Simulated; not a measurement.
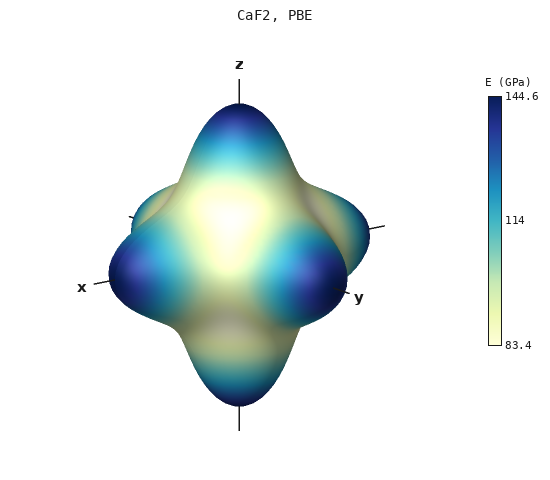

The picture above shows the Young's modulus as a surface whose radius and colour give its value in each direction for CaF₂, space group Fm-3m (No. 225).

Starting cell:
```yaml
crystal:
  lattice:
    - [0.00000, 2.73100, 2.73100]
    - [2.73100, 0.00000, 2.73100]
    - [2.73100, 2.73100, 0.00000]
  atoms:
    - { symbol: Ca, position: [0.00000, 0.00000, 0.00000] }
    - { symbol: F, position: [0.75000, 0.75000, 0.75000] }
    - { symbol: F, position: [0.25000, 0.25000, 0.25000] }
```

Computed with an electronic-structure code: plane-wave DFT, no spin polarisation; elastic constants in Voigt order on the axes of the given cell. Level: PBE.

```csv
setting,value
k mesh,6×6×6
occupations,fixed
potentials,built-in PAW
wave cutoff,420 eV
density cutoff,1680 eV
program settings,"xc grid level 2, xc grid task forces"
```

> How anisotropic is Young's modulus?

Over all directions E runs from 83 to 145 GPa, a ratio of 1.73.

> What is E along the Cartesian axes and along their diagonal?

E is 145 GPa along x, y and z alike, and 83 GPa along the body diagonal x + y + z.

Cost: the PBE elastic-constant run behind this (3 atoms in its input) took 7.8 s (wall time) on 2 threads of Arm Neoverse V1, with a peak memory of 0.32 GiB. Launch command: `dft run input.yaml --threads 2 --pin off --max-ram 5632MiB --backend cpu --events-out ev --progress --plain --runs-dir out`. The host was shared with other jobs. The program was a development build.
